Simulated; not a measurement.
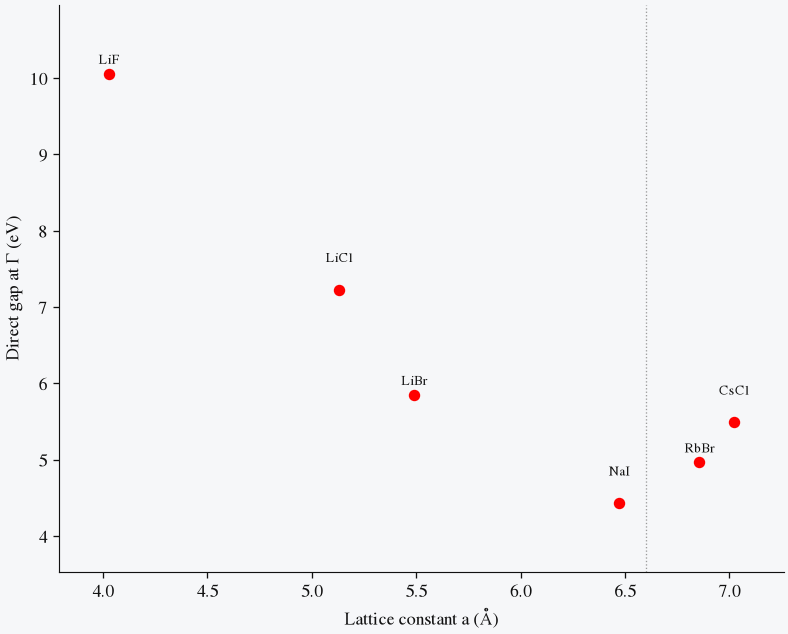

Direct gap at Γ, for seven rocksalt crystals against the lattice constant, each in its database cell. All by the program with r2SCAN, without spin-orbit coupling, no moments; potentials: built-in PAW set (LiF, LiBr, NaI, RbBr and CsCl); built-in PAW (LiCl and KBr).

```
compound  a (Å)    k mesh  Γ (eV)
     LiF  4.028  10×10×10   10.06
    LiCl  5.130     9×9×9    7.23
    LiBr  5.489     8×8×8    5.85
     NaI  6.473     8×8×8    4.43
    RbBr  6.855     6×6×6    4.97
    CsCl  7.020     8×8×8    5.49
```

**KBr (a = 6.600 Å, dotted line) is left out. Estimate its value at Γ.**

A straight line through the other values at Γ gives 5.11 eV. The run gives 5.08 eV at Γ, so the line is within 0.03 eV, though it misses the compounds that it was fitted to by up to 1.06 eV.

**Does the value at Γ follow the lattice constant?**

Loosely: it tends to fall by about 1.6 eV per Å (correlation −0.91). More than one element changes from compound to compound, so size isn't the only cause. The lowest value is 4.43 eV (NaI) and the highest 10.06 eV (LiF).

The PAW data sets were made with another functional. LDA, GGA and most meta-GGA functionals understate gaps. Spin-orbit coupling is left out, which matters for Cs, I and Br. The usual form of CsCl is CsCl-type.

Time and hardware: 7 timed runs behind this (inputs of 2 atoms) took 1.2 to 12 s of wall time each (median 5.6 s), on 1 to 2 threads of various AMD EPYC, Arm Neoverse and Intel Xeon processors (where recorded). Some hosts were shared, and the program was a development build.
